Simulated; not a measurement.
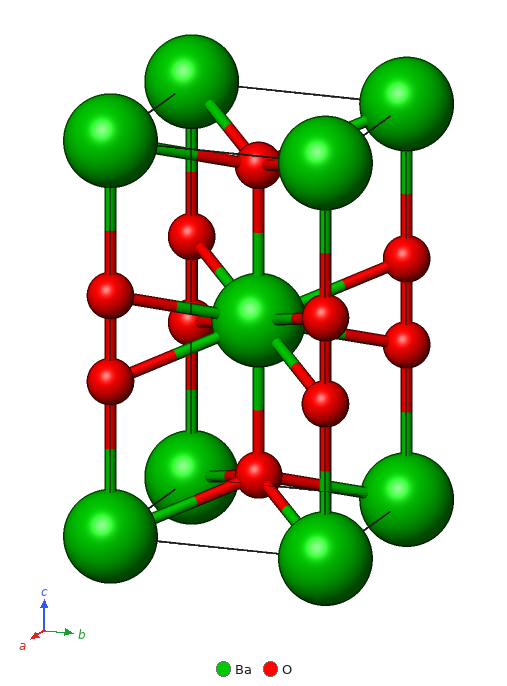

Shown here is a ball-and-stick view of the crystal, taken slightly off an axis. Atoms at the boundary of the conventional unit cell (the box) are drawn once for each face, edge or corner they touch.

The lattice constants are a = 3.774 Å, b = 3.774 Å, c = 6.755 Å, α = 90.00°, β = 90.00°, γ = 90.00°.

Bonding distances used: Ba–O up to 3.33 Å, O–O up to 1.53 Å (cut-off distances).

What is the formula unit?

Answer. BaO2. The cell holds 2 Ba, 4 O, counting shared atoms by their share.

Which of the Bravais lattices applies?

Answer. Body-centred tetragonal.

Give the space group.

Answer. I4/mmm (No. 139), with Ba on 2a and O on 4e.

Give the coordination environment of Ba.

Answer. Ten O at about 2.6 to 2.8 Å.

The structure comes from a structure listed in the Materials Project. Earlier steps of the study may have refined or changed the cell and positions. It was the input of a calculation with the program.

Run time: a run of the PBEsol single point behind this (6 atoms in its input) needed 15 s (wall time) on one thread (processor not recorded). The command was `dft run input.yaml --threads 1 --pin off --max-ram 1331MiB --backend cpu --events-out ev --progress --plain --runs-dir out`. The program was a development build.
